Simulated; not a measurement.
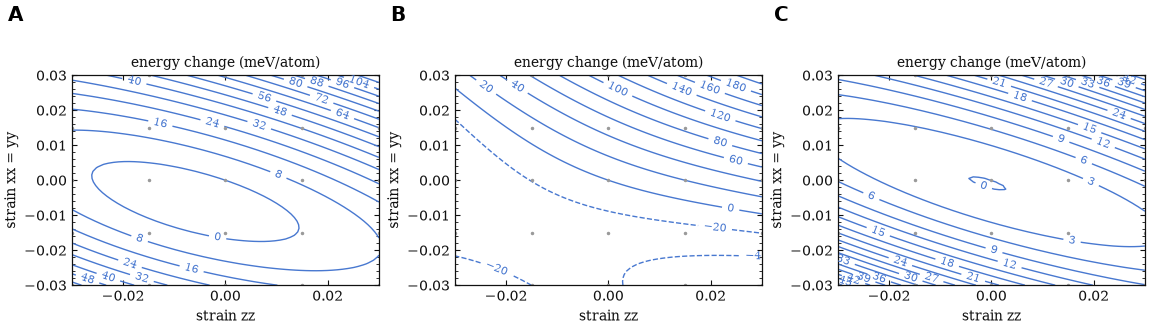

Each panel shows the map of the energy change over strain zz and strain xx = yy for one of these solids: Ta, Im-3m (No. 229), 18.0 Å³/atom; Ti, Fm-3m (No. 225), 16.7 Å³/atom; W, Fm-3m (No. 225), 16.7 Å³/atom.

Method: biaxial strain in the xy plane and strain along z of a crystal, fractional coordinates fixed, by plane-wave density functional theory with PAW datasets, free energies less that of the undisturbed cell. Level: PBEsol, no spin polarisation.

Question: Match the panels to the solids.

Answer: A is Ta (energy change from −3 meV/atom to 121 meV/atom); B is W (energy change from −58 meV/atom to 217 meV/atom); C is Ti (energy change from 0.00 meV/atom to 48.93 meV/atom).

For Ta, limits of the calculation: reference crystal is not relaxed.

For Ti, limits of the calculation: reference crystal is not relaxed.

For W, limits of the calculation: reference crystal is not relaxed.

Run times: 75 of the runs behind this (PBEsol single point) needed 2.4 to 21 s of wall time each (median 9.9 s), on one thread of various Arm Neoverse and Intel Xeon processors. The hosts were shared, and the program was a development build.
